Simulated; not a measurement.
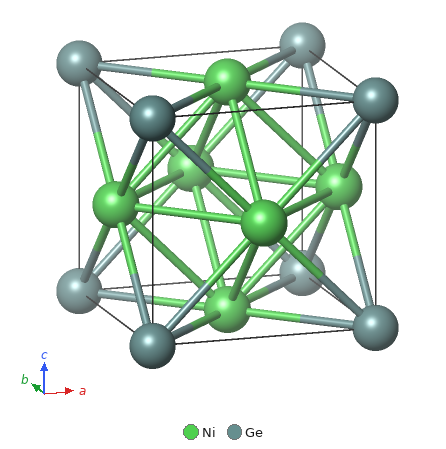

A ball-and-stick rendering, viewed slightly off an axis. Atoms at the boundary of the conventional unit cell (the box) are drawn once for each face, edge or corner they touch. Cell: a = 3.58 Å, b = 3.58 Å, c = 3.58 Å, α = 90.00°, β = 90.00°, γ = 90.00°.

It goes back to a structure listed in the Materials Project. Earlier steps of the study may have refined or changed the cell and positions. The program was used for an electronic-structure calculation on it.

**Caption:**

The structure is one of Ni$_{3}$Ge. It is primitive cubic, space group Pm-3m (No. 221). In terms of structure types, this is Cu₃Au (L1₂) type. Counting shared atoms by their share gives 3 Ni, 1 Ge, or 4 atoms. The neighbours of Ni are eight Ni and four Ge in a cuboctahedral arrangement (about 2.5 Å to Ni, 2.5 Å to Ge). Ge bonds to twelve Ni in a cuboctahedral arrangement at about 2.5 Å. The bonds build a three-dimensional framework.

The calculation used DFT LDA, scalar-relativistic, plane waves, PAW, with a plane-wave cutoff of 420 eV, a 12×12×12 sampling of the Brillouin zone, Gaussian smearing of 0.1 eV, no spin polarisation (a spin-restricted run, not always the ground state).

**Is the electronic structure metallic or gapped?**

No gap: in this calculation bands cross the Fermi level.

**List the Bader charges.**

Ni -0.10 e; Ge +0.29 e.

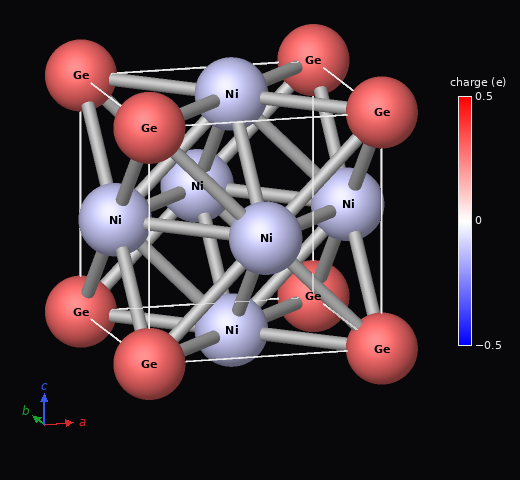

The atoms coloured by those charges. The run's cell of 4 atoms is drawn.

**Do the forces and the stress vanish for this geometry?**

No. All forces vanish to within 0.01 eV/Å. The pressure is -15.0 GPa, so the cell would contract.

Timing: the LDA single point behind this (4 atoms in its input) took 1.8 min of wall time on one thread of Intel Xeon Platinum 8175M (Skylake/Cascade Lake), with a peak memory of 0.53 GiB. Launch command: `dft run input.yaml --threads 1 --pin off --max-ram 2560MiB --backend cpu --events-out ev --progress --plain --runs-dir out`. The host was shared with other jobs. The program was a development build.
